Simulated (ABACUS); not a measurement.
**NaCl: geometry relaxation (part 3 of 3)**

Continued. System: NaCl (Fm-3m, 2 atoms in the cell). Method: Kohn-Sham DFT of a periodic cell, AM05, GBRV ultrasoft 1.5 PBEsol, no spin polarisation (ABACUS 3.10.1); cutoff 544.23 eV, 6×6×6 k-mesh, fermi-dirac of 0.05 eV. The structure derives from a Materials Project entry.

Geometry of the input (Å; fractional positions):
```
0.0000  2.7941  2.7941
2.7941  0.0000  2.7941
2.7941  2.7941  0.0000
Cl 0.5000  0.5000  0.5000
Na 0.0000  0.0000  0.0000
```

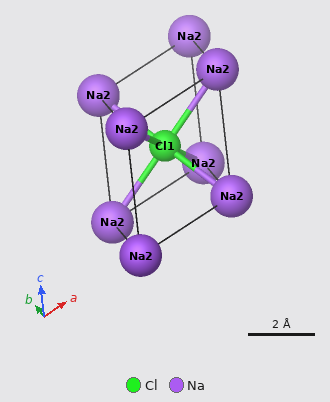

Fig. 1: The geometry at step 3 of the log (ball-and-stick view of the cell of the calculation, seen slightly off an axis; atoms are numbered from 1 in the order of the input).

### Log, continued
```
------------------------------------------------------------------------------------------
                       Cl1         0.0000000000         0.0000000000         0.0000000000
                       Na1         0.0000000000         0.0000000000         0.0000000000
------------------------------------------------------------------------------------------

----------------------------------------------------------------
 TOTAL-STRESS (KBAR)
----------------------------------------------------------------
        -1.4048100990         0.0000000000         0.0000000000
         0.0000000000        -1.4048100990         0.0000000000
         0.0000000000         0.0000000000        -1.4048100990
----------------------------------------------------------------
 TOTAL-PRESSURE: -1.404810 KBAR

 Largest gradient in force is 0.000000 eV/A.
 Threshold is 0.020000 eV/A.

 Largest gradient in stress is 1.404810 kbar.
 Threshold is 0.200000 kbar.

 Relaxation is not converged yet!
CARTESIAN COORDINATES ( UNIT =       7.467067770800 Bohr ).
    atom                   x                   y                   z     mag                  vx                  vy                  vz
tauc_Cl1            0.7201316279        0.7201316279        0.7201316279  0.0000        0.0000000000        0.0000000000        0.0000000000
tauc_Na1            0.0000000000        0.0000000000        0.0000000000  0.0000        0.0000000000        0.0000000000        0.0000000000

                          Volume (Bohr^3) = 310.968165
                             Volume (A^3) = 46.080673

 Lattice vectors: (Cartesian coordinate: in unit of a_0)
            +0.000000           +0.720132           +0.720132
            +0.720132           -0.000000           +0.720132
            +0.720132           +0.720132           -0.000000
 Reciprocal vectors: (Cartesian coordinate: in unit of 2 pi/a_0)
            -0.694318           +0.694318           +0.694318
            +0.694318           -0.694318           +0.694318
            +0.694318           +0.694318           -0.694318

 -------------------------------------------
 STEP OF RELAXATION : 4
 -------------------------------------------

[... set-up of the moved cell ...]

 PW ALGORITHM --------------- ION=   4  ELEC=   1--------------------------------
 Notice: Threshold on eigenvalues was too large.
 hsover_error=0.160000 > DRHO=0.000029
 Origin diag ethr = 0.010000
 New diag ethr = 0.000000

 Density error is 0.000029552526
                          Error Threshold = 0.000000183164
----------------------------------------------------------
     Energy           Rydberg                 eV
----------------------------------------------------------
 E_KohnSham     -128.5029499900      -1748.3723296732
 E_Harris       -128.4986182876      -1748.3133938384
 E_Fermi        0.2648473000         3.6034323800
----------------------------------------------------------

[... 2 further cycles ...]
 PW ALGORITHM --------------- ION=   4  ELEC=   4--------------------------------

 Density error is 0.000000002840
                          Error Threshold = 0.000000001148
----------------------------------------------------------
     Energy           Rydberg                 eV
----------------------------------------------------------
 E_KohnSham     -128.5029847949      -1748.3728032181
 E_KS(sigma->0) -128.5029847949      -1748.3728032181
 E_Harris       -128.5030583934      -1748.3738045769
 E_band         -17.4943536002       -238.0228917901
 E_one_elec     -82.5738308853       -1123.4746057282
 E_Hartree      45.6701140611        621.3737795403
 E_xc           -23.4105601810       -318.5170118331
 E_Ewald        -68.1887077897       -927.7549651971
 E_entropy(-TS) 0.0000000000         0.0000000000
 E_descf        0.0000000000         0.0000000000
 E_exx          0.0000000000         0.0000000000
 E_Fermi        0.2642144090         3.5948214564
----------------------------------------------------------

 charge density convergence is achieved
 final etot is -1748.37280321808 eV
 EFERMI = 3.59482145641 eV

 STATE ENERGY(eV) AND OCCUPATIONS    NSPIN == 1
[... levels at 4 further k points ...]

------------------------------------------------------------------------------------------
 TOTAL-FORCE (eV/Angstrom)
------------------------------------------------------------------------------------------
                       Cl1         0.0000000000         0.0000000000         0.0000000000
                       Na1         0.0000000000         0.0000000000         0.0000000000
------------------------------------------------------------------------------------------

----------------------------------------------------------------
 TOTAL-STRESS (KBAR)
----------------------------------------------------------------
        -0.7315533718        -0.0000000000        -0.0000000000
        -0.0000000000        -0.7315533718         0.0000000000
         0.0000000000        -0.0000000000        -0.7315533718
----------------------------------------------------------------
 TOTAL-PRESSURE: -0.731553 KBAR

 Largest gradient in force is 0.000000 eV/A.
 Threshold is 0.020000 eV/A.

 Largest gradient in stress is 0.731553 kbar.
 Threshold is 0.200000 kbar.

 Relaxation is not converged yet!
CARTESIAN COORDINATES ( UNIT =       7.467067770800 Bohr ).
    atom                   x                   y                   z     mag                  vx                  vy                  vz
tauc_Cl1            0.7191556141        0.7191556141        0.7191556141  0.0000        0.0000000000        0.0000000000        0.0000000000
tauc_Na1            0.0000000000        0.0000000000        0.0000000000  0.0000        0.0000000000        0.0000000000        0.0000000000

                          Volume (Bohr^3) = 309.705487
                             Volume (A^3) = 45.893563

 Lattice vectors: (Cartesian coordinate: in unit of a_0)
            +0.000000           +0.719156           +0.719156
            +0.719156           -0.000000           +0.719156
            +0.719156           +0.719156           -0.000000
 Reciprocal vectors: (Cartesian coordinate: in unit of 2 pi/a_0)
            -0.695260           +0.695260           +0.695260
            +0.695260           -0.695260           +0.695260
            +0.695260           +0.695260           -0.695260

 -------------------------------------------
 STEP OF RELAXATION : 5
 -------------------------------------------

[... set-up of the moved cell ...]

 PW ALGORITHM --------------- ION=   5  ELEC=   1--------------------------------
 Notice: Threshold on eigenvalues was too large.
 hsover_error=0.160000 > DRHO=0.000000
 Origin diag ethr = 0.010000
 New diag ethr = 0.000000

 Density error is 0.000000015862
                          Error Threshold = 0.000000000374
----------------------------------------------------------
     Energy           Rydberg                 eV
----------------------------------------------------------
 E_KohnSham     -128.5029861654      -1748.3728218650
 E_Harris       -128.5025369259      -1748.3667096481
 E_Fermi        0.2685449837         3.6537419481
----------------------------------------------------------

 PW ALGORITHM --------------- ION=   5  ELEC=   2--------------------------------

 Density error is 0.000000000876
                          Error Threshold = 0.000000000099
----------------------------------------------------------
     Energy           Rydberg                 eV
----------------------------------------------------------
 E_KohnSham     -128.5029861830      -1748.3728221045
 E_KS(sigma->0) -128.5029861830      -1748.3728221045
 E_Harris       -128.5030746300      -1748.3740254867
 E_band         -17.4583327868       -237.5328034811
 E_one_elec     -82.4239358603       -1121.4351792860
 E_Hartree      45.6141402138        620.6122162788
 E_xc           -23.4119393333       -318.5357761631
 E_Ewald        -68.2812512033       -929.0140829342
 E_entropy(-TS) 0.0000000000         0.0000000000
 E_descf        0.0000000000         0.0000000000
 E_exx          0.0000000000         0.0000000000
 E_Fermi        0.2685501079         3.6538116661
----------------------------------------------------------

 charge density convergence is achieved
 final etot is -1748.37282210450 eV
 EFERMI = 3.65381166609 eV

 STATE ENERGY(eV) AND OCCUPATIONS    NSPIN == 1
[... levels at 4 further k points ...]

------------------------------------------------------------------------------------------
 TOTAL-FORCE (eV/Angstrom)
------------------------------------------------------------------------------------------
                       Cl1         0.0000000000         0.0000000000         0.0000000000
                       Na1         0.0000000000         0.0000000000         0.0000000000
------------------------------------------------------------------------------------------

----------------------------------------------------------------
 TOTAL-STRESS (KBAR)
----------------------------------------------------------------
         0.2265869272         0.0000000000         0.0000000000
         0.0000000000         0.2265869272        -0.0000000000
         0.0000000000         0.0000000000         0.2265869272
----------------------------------------------------------------
 TOTAL-PRESSURE: 0.226587 KBAR

 Largest gradient in force is 0.000000 eV/A.
 Threshold is 0.020000 eV/A.

 Largest gradient in stress is 0.226587 kbar.
 Threshold is 0.200000 kbar.

 Relaxation is not converged yet!
CARTESIAN COORDINATES ( UNIT =       7.467067770800 Bohr ).
    atom                   x                   y                   z     mag                  vx                  vy                  vz
tauc_Cl1            0.7193312751        0.7193312751        0.7193312751  0.0000        0.0000000000        0.0000000000        0.0000000000
tauc_Na1            0.0000000000        0.0000000000        0.0000000000  0.0000        0.0000000000        0.0000000000        0.0000000000

                          Volume (Bohr^3) = 309.932489
                             Volume (A^3) = 45.927201

 Lattice vectors: (Cartesian coordinate: in unit of a_0)
            +0.000000           +0.719331           +0.719331
            +0.719331           -0.000000           +0.719331
            +0.719331           +0.719331           -0.000000
 Reciprocal vectors: (Cartesian coordinate: in unit of 2 pi/a_0)
            -0.695090           +0.695090           +0.695090
            +0.695090           -0.695090           +0.695090
            +0.695090           +0.695090           -0.695090

 -------------------------------------------
 STEP OF RELAXATION : 6
 -------------------------------------------

[... set-up of the moved cell ...]

 PW ALGORITHM --------------- ION=   6  ELEC=   1--------------------------------
 Notice: Threshold on eigenvalues was too large.
 hsover_error=0.160000 > DRHO=0.000001
 Origin diag ethr = 0.010000
 New diag ethr = 0.000000

 Density error is 0.000000668461
                          Error Threshold = 0.000000004119
----------------------------------------------------------
     Energy           Rydberg                 eV
----------------------------------------------------------
 E_KohnSham     -128.5029857869      -1748.3728167148
 E_Harris       -128.5032510457      -1748.3764257464
 E_Fermi        0.2677187551         3.6425005311
----------------------------------------------------------

 PW ALGORITHM --------------- ION=   6  ELEC=   2--------------------------------

 Density error is 0.000000039742
                          Error Threshold = 0.000000004178
----------------------------------------------------------
     Energy           Rydberg                 eV
----------------------------------------------------------
 E_KohnSham     -128.5029864621      -1748.3728259010
 E_Harris       -128.5031365306      -1748.3748676875
 E_Fermi        0.2677457697         3.6428680837
----------------------------------------------------------

 PW ALGORITHM --------------- ION=   6  ELEC=   3--------------------------------

 Density error is 0.000000003138
                          Error Threshold = 0.000000000248
----------------------------------------------------------
     Energy           Rydberg                 eV
----------------------------------------------------------
 E_KohnSham     -128.5029865202      -1748.3728266917
 E_KS(sigma->0) -128.5029865202      -1748.3728266917
 E_Harris       -128.5031394994      -1748.3749080806
 E_band         -17.4647711448       -237.6204018358
 E_one_elec     -82.4509578031       -1121.8028316791
 E_Hartree      45.6242340969        620.7495506031
 E_xc           -23.4116859177       -318.5323282674
 E_Ewald        -68.2645768963       -928.7872173483
 E_entropy(-TS) 0.0000000000         0.0000000000
 E_descf        0.0000000000         0.0000000000
 E_exx          0.0000000000         0.0000000000
 E_Fermi        0.2677546592         3.6429890315
----------------------------------------------------------

 charge density convergence is achieved
 final etot is -1748.37282669166 eV
 EFERMI = 3.64298903149 eV

 STATE ENERGY(eV) AND OCCUPATIONS    NSPIN == 1
 1/4 kpoint (Cartesian) = 0.00000 0.00000 0.00000 (1243 pws)
       1     -47.846102       0.009259
       2     -19.922269       0.009259
       3     -19.922269       0.009259
       4     -19.922269       0.009259
       5     -11.715823       0.009259
       6       0.863411       0.009259
       7       0.863411       0.009259
       8       0.863411       0.009259
       9       5.890572       0.000000
      10      11.855258       0.000000
      11      11.855258       0.000000
      12      11.855258       0.000000

 2/4 kpoint (Cartesian) = 0.11585 0.11585 0.11585 (1278 pws)
       1     -47.845927       0.074074
       2     -19.928932       0.074074
       3     -19.922758       0.074074
       4     -19.922758       0.074074
       5     -11.640569       0.074074
       6       0.284106       0.074074
       7       0.796991       0.074074
       8       0.796991       0.074074
       9       6.687698       0.000000
      10      11.089930       0.000000
      11      12.124905       0.000000
      12      12.124905       0.000000

 3/4 kpoint (Cartesian) = 0.23170 0.23170 0.23170 (1272 pws)
       1     -47.845576       0.074074
       2     -19.942139       0.074074
       3     -19.923738       0.074074
       4     -19.923738       0.074074
       5     -11.483936       0.074074
       6      -0.613879       0.074074
       7       0.670154       0.074074
       8       0.670154       0.074074
       9       7.819753       0.000000
      10      10.818463       0.000000
      11      11.925640       0.000000
      12      11.925640       0.000000

 4/4 kpoint (Cartesian) = 0.34755 0.34755 0.34755 (1260 pws)
       1     -47.845401       0.037037
       2     -19.948680       0.037037
       3     -19.924228       0.037037
       4     -19.924228       0.037037
       5     -11.402223       0.037037
       6      -0.993504       0.037037
       7       0.609452       0.037037
       8       0.609452       0.037037
       9       8.063301       0.000000
      10      11.325725       0.000000
      11      11.696775       0.000000
      12      11.696775       0.000000

------------------------------------------------------------------------------------------
 TOTAL-FORCE (eV/Angstrom)
------------------------------------------------------------------------------------------
                       Cl1         0.0000000000         0.0000000000         0.0000000000
                       Na1         0.0000000000         0.0000000000         0.0000000000
------------------------------------------------------------------------------------------

----------------------------------------------------------------
 TOTAL-STRESS (KBAR)
----------------------------------------------------------------
         0.0463795448         0.0000000000        -0.0000000000
         0.0000000000         0.0463795448         0.0000000000
        -0.0000000000         0.0000000000         0.0463795448
----------------------------------------------------------------
 TOTAL-PRESSURE: 0.046380 KBAR

 Largest gradient in force is 0.000000 eV/A.
 Threshold is 0.020000 eV/A.

 Largest gradient in stress is 0.046380 kbar.
 Threshold is 0.200000 kbar.

 Relaxation is converged!

 --------------------------------------------
 !FINAL_ETOT_IS -1748.3728266916639313 eV
 --------------------------------------------
```

### Trajectory as extended XYZ (Å, eV, eV/Å), 6 frames, from step=0 to step=5
```
2
Lattice="0.0000 2.7941 2.7941 2.7941 0.0000 2.7941 2.7941 2.7941 0.0000" Properties=species:S:1:pos:R:3:forces:R:3 step=0 energy=-1748.36364 pressure_GPa=1.32
Cl    2.7941    2.7941    2.7941    0.0000   0.0000   0.0000
Na    0.0000    0.0000    0.0000    0.0000   0.0000   0.0000
2
Lattice="-0.0000 2.8192 2.8192 2.8192 0.0000 2.8192 2.8192 2.8192 0.0000" Properties=species:S:1:pos:R:3:forces:R:3 step=1 energy=-1748.37072 pressure_GPa=0.61
Cl    2.8192    2.8192    2.8192    0.0000   0.0000   0.0000
Na    0.0000    0.0000    0.0000    0.0000   0.0000   0.0000
2
Lattice="-0.0000 2.8491 2.8491 2.8491 -0.0000 2.8491 2.8491 2.8491 -0.0000" Properties=species:S:1:pos:R:3:forces:R:3 step=2 energy=-1748.37269 pressure_GPa=-0.14
Cl    2.8491    2.8491    2.8491    0.0000   0.0000   0.0000
Na    0.0000    0.0000    0.0000    0.0000   0.0000   0.0000
2
Lattice="0.0000 2.8455 2.8455 2.8455 -0.0000 2.8455 2.8455 2.8455 -0.0000" Properties=species:S:1:pos:R:3:forces:R:3 step=3 energy=-1748.37280 pressure_GPa=-0.07
Cl    2.8455    2.8455    2.8455    0.0000   0.0000   0.0000
Na    0.0000    0.0000    0.0000    0.0000   0.0000   0.0000
2
Lattice="0.0000 2.8417 2.8417 2.8417 -0.0000 2.8417 2.8417 2.8417 -0.0000" Properties=species:S:1:pos:R:3:forces:R:3 step=4 energy=-1748.37282 pressure_GPa=0.02
Cl    2.8417    2.8417    2.8417    0.0000   0.0000   0.0000
Na    0.0000    0.0000    0.0000    0.0000   0.0000   0.0000
2
Lattice="0.0000 2.8424 2.8424 2.8424 -0.0000 2.8424 2.8424 2.8424 -0.0000" Properties=species:S:1:pos:R:3:forces:R:3 step=5 energy=-1748.37283 pressure_GPa=0.00
Cl    2.8424    2.8424    2.8424    0.0000   0.0000   0.0000
Na    0.0000    0.0000    0.0000    0.0000   0.0000   0.0000
```

### Results in brief

```csv
quantity,value
outcome,converged
space group (tolerance 0.01 Å),Fm-3m (225)
electrons treated,16
free energy,−1748.3728 eV
Fermi energy,3.643 eV
gap on the k-point mesh,5.03 eV
pressure,0.00 GPa
final volume,45.93 Å³
largest force (length of the vector) at the end,under 0.001 eV/Å
final cell,"a = 4.020 Å, b = 4.020 Å, c = 4.020 Å, α = 60.00°, β = 60.00°, γ = 60.00°"
hardware,"4 threads of Intel Xeon (Sapphire Rapids), 16 GiB of memory available, shared host"
wall time,50 s (CPU time 3.3 min)
peak memory,0.68 GiB
```
